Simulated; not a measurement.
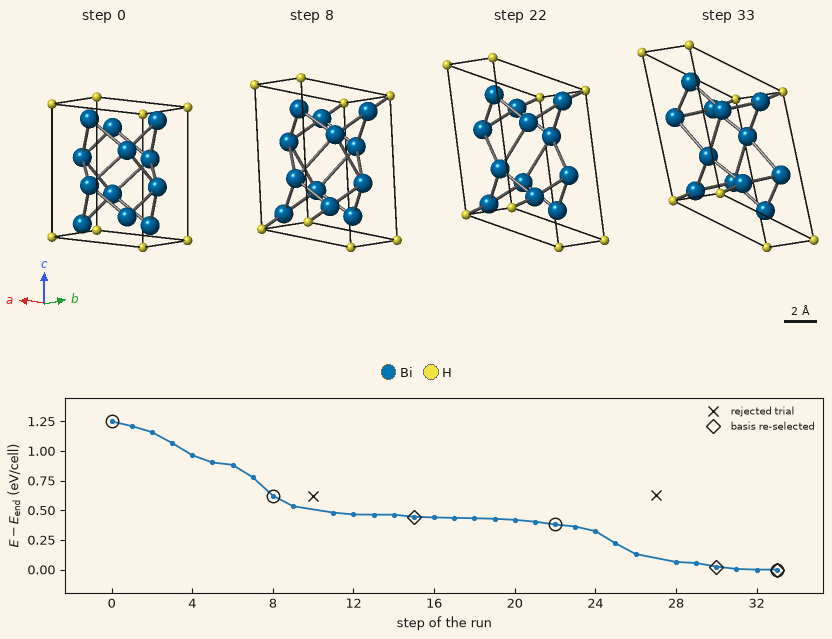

Frames of a relaxation of a crystal of Bi$_{8}$H (set up in P2/m) (coarse preliminary run), marked on the history of the run. A ball-and-stick model of the cell of the calculation, reduced to other axes, seen from a free direction. Lengths and directions refer to the drawn axes.

Case: 1 H put on empty site 1 of 4 host cells, relaxed.

Method: DFT PBE, scalar-relativistic, plane waves, PAW. Settings: plane-wave cutoff 420 eV; k-point mesh 6 × 6 × 2; occupations gaussian; smearing width 0.1 eV; no spin polarisation; cell and atoms relaxed; force threshold 0.0325 eV/Å; at most 70 steps.

Describe the path.

Answer. Over 28 accepted moves (33 points after the start) the energy falls by 1.249 eV per cell of the calculation. Largest force component: 0.17 eV/Å at the start, 0.021 eV/Å at the end. The pressure goes from −0.20 to −0.03 GPa. The line search rejected the trial steps at points 10, 27 of the run, counted from 0. The SCF was repeated 3 times at an unchanged geometry on a basis and grid sized afresh for the cell, which shifted the energy by 30.0 meV per cell of the calculation at most. The largest moves relative to the cell, 0.89 Å, are those of Bi atoms. H stays in place. Cell: a 7.564 → 8.130 Å (+7.5 %), b 4.367 → 4.593 Å (+5.2 %), c 8.508 → 9.600 Å (+12.8 %), β 90.0° → 57.8°. Volume +7.9 %. Among the contacts that change: Bi–Bi 3.299 → 6.149 Å, Bi–Bi 3.299 → 5.954 Å, Bi–Bi 3.299 → 5.687 Å, Bi–Bi 3.299 → 5.634 Å. New near contacts form: Bi–Bi (5.47 → 3.21 Å), Bi–H (2.74 → 2.02 Å). Near contacts open: Bi–Bi (3.30 → 5.63 Å), Bi–Bi (3.30 → 5.69 Å), Bi–Bi (3.30 → 5.95 Å), Bi–Bi (3.30 → 6.15 Å). Among the angles between lasting bonds that change: Bi–Bi–Bi 135.1° → 87.4°, Bi–Bi–Bi 135.1° → 87.8°, Bi–Bi–Bi 135.1° → 97.4°. The space group stays P2/m (No. 10). The run took 12 min on 2 threads of Arm Neoverse V2, with other jobs on the host, peak memory 0.88 GiB. Energy changes below include the shifts from bases selected anew. From step 0 to 8: Bi atoms move most (0.59 Å), volume +8.5 %, energy −0.625 eV per cell of the calculation. From step 8 to 22: Bi atoms move most (0.42 Å), volume +2.9 %, energy −0.243 eV per cell of the calculation. From step 22 to 33: Bi atoms move most (0.64 Å), volume −3.4 %, energy −0.381 eV per cell of the calculation.
